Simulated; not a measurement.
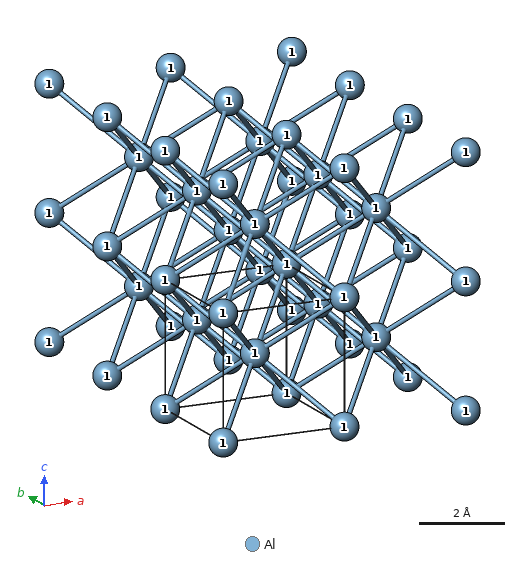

Reference structure: a symmetric starting cell of Al. Style: ball-and-stick. Shown: the conventional cell (2 times the calculation's cell), repeated 2 × 3 × 2 with one cell outlined, from a free direction. Lengths and directions refer to the drawn axes.

The calculation used DFT PBEsol, scalar-relativistic, plane waves, PAW. Settings: plane-wave cutoff 420 eV; k-point mesh 16 × 16 × 16; occupations gaussian; smearing width 0.1 eV; no spin polarisation.

Change: The cell is strained by +3.3 % along a and +1.8 % across it (volume +7.2 %), the atoms keeping their fractional coordinates. No relaxation follows. The starting cell wasn't computed here and needn't be at equilibrium, so the pressure needn't be due to the change alone.

**What does the calculation give for the changed structure?**

The pressure is −2.7 GPa (not all of it need come from the change, since the unchanged cell can be under pressure at this level too). The principal stresses (compression positive) are −2.0 GPa along a and −3.1 GPa across it. All forces vanish by symmetry. Among the bonded contacts that change: Al–Al 2.756 → 2.821 Å. The space group (tolerance 0.01 Å) goes from Im-3m (No. 229) to I4/mmm (No. 139).

Drawn alike, the variant:

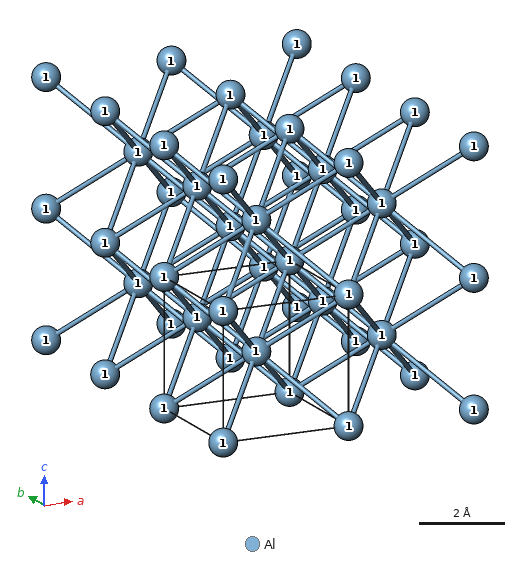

Cost: the PBEsol single point behind this needed 2.3 s of wall time on one thread (processor not recorded). The program was a development build.
